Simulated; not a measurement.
A series of calculations on WN

Part 1: Relaxation

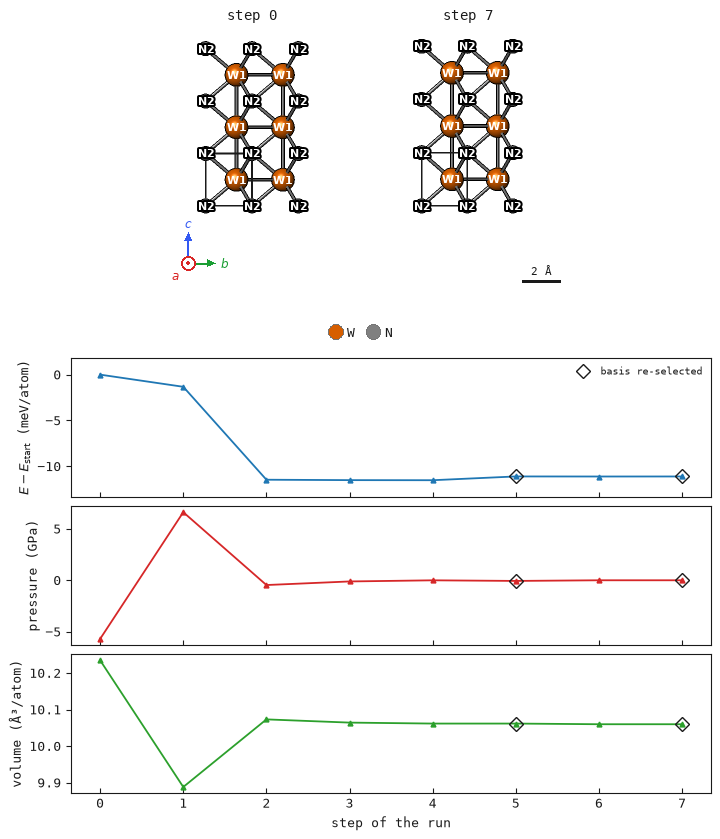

First and last geometry of a relaxation of a crystal of WN (set up in P-6m2), with the history of the run. The picture is a ball-and-stick view of the cell of the calculation, repeated 1 × 2 × 3 with one cell outlined, seen along the a axis.

Computed with DFT PBEsol, scalar-relativistic, plane waves, PAW. Settings: plane-wave cutoff 420 eV; k-point mesh 18 × 18 × 14; occupations gaussian; smearing width 0.1 eV; no spin polarisation; cell and atoms relaxed; force threshold 0.005 eV/Å; at most 80 steps.

Q: What do the curves and the structures tell?

A: It converged. No atom moves by more than 0.005 Å relative to the cell. The drawn cell changes as follows: a = b 2.890 → 2.844 Å (−1.6 %), c 2.830 → 2.873 Å (+1.5 %); the volume changes by −1.7 %. Among the contacts that change: W1–W1 2.890 → 2.844 Å, W1–W1 (another image) 2.830 → 2.873 Å, W1–N2 2.188 → 2.182 Å. The space group stays P-6m2 (No. 187). Over 5 accepted moves (7 points after the start) the energy falls by 11.1 meV per atom. All forces vanish by symmetry, so only the cell relaxes. Pressure: −5.70 GPa at the start and 0.00 GPa at the end. At 2 points the geometry stayed and the basis and grid were re-selected for the new cell (energy shift of 0.4 meV per atom at most each time).

```tsv
step	E − E(0), meV/atom	pressure, GPa	volume, Å³/atom	note
0	0.00	-5.70	10.235	
1	-1.33	6.62	9.888	
2	-11.46	-0.46	10.073	
3	-11.50	-0.11	10.064	
4	-11.51	0.00	10.062	
5	-11.10	-0.06	10.062	same geometry, new basis
6	-11.11	0.00	10.060	
7	-11.11	0.00	10.060	same geometry, new basis
```

Part 2: Relaxation

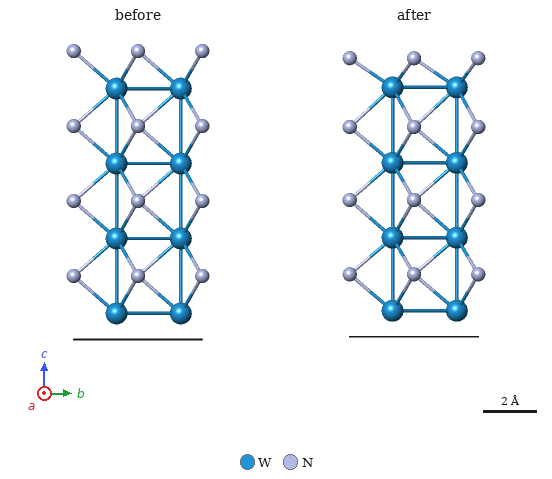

The structure of a slab of composition WN (cut from the P-6m2 phase) before (left) and after (right) a relaxation, at one scale.

The picture is a ball-and-stick view of the 3 × 2 repeat of the cell, outlined in the plane, without the vacuum, seen along the a axis.

Case: (0 0 1) slab, atoms relaxed. The slab is the (0 0 1) face of WN.

Theory: DFT PBEsol, scalar-relativistic, plane waves, PAW. Set-up: plane-wave cutoff 420 eV; k-point mesh 12 × 12 × 1; occupations gaussian; smearing width 0.1 eV; no spin polarisation; dipole correction; atoms relaxed in a fixed cell; force threshold 0.02 eV/Å; at most 60 steps.

Describe what moved and what it gained.

After 5 geometry steps the energy has fallen by 0.920 eV per cell of the calculation. Largest force component: 5 eV/Å at the start, 0.0064 eV/Å at the end. The largest move relative to the layer's centre is that of an N atom, 0.27 Å along the normal (−c). Largest moves by element: N 0.27 Å, W 0.10 Å. The cell stays as it was. Some distances before and after: N–W 2.182 → 1.988 Å, W–W 2.873 → 2.800 Å, N–W 2.182 → 2.233 Å, N–W 2.182 → 2.144 Å. Bond angles that change, for instance: W–N–W 81.3° → 91.3°, W–N–W 81.3° → 79.1°. The run took of the order of 100 core-seconds on a shared host.

Part 3: A change

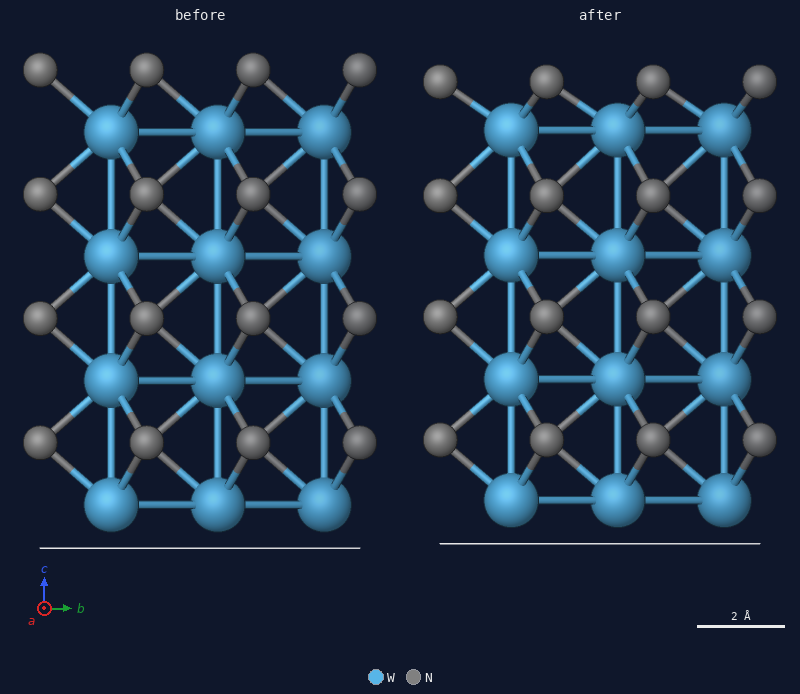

Left: a (0 0 1) slab of WN as cut from the relaxed bulk. Right: the same structure after one change, at the same scale. Style: ball-and-stick. Shown: the 3 × 3 repeat of the cell, outlined in the plane, without the vacuum, along the a axis.

These are results of an electronic-structure code, DFT PBEsol, scalar-relativistic, plane waves, PAW, not measurements. Settings: plane-wave cutoff 420 eV; occupations gaussian; smearing width 0.1 eV; no spin polarisation. The k-mesh is chosen for each cell (12×12×12, 12×12×1).

The atoms of the slab are relaxed at the bulk's in-plane cell.

> How do the computed properties respond?

The surface energy (mean of the two faces) falls from 2.85 to 1.80 J/m². The top spacing, between the N and W planes, goes from 1.44 to 1.12 Å (−21.9 %), the bottom one (W to N) from 1.44 to 1.40 Å (−2.8 %). The work function of the top face goes from 8.06 to 6.94 eV. The cell stays as it was. An N atom moves most relative to the layer's centre: 0.27 Å along the normal (−c). Largest moves by element: N 0.27 Å, W 0.10 Å. Among the bonded contacts that change: N–W 2.182 → 1.988 to 2.233 Å, W–W 2.873 → 2.800 to 2.892 Å.
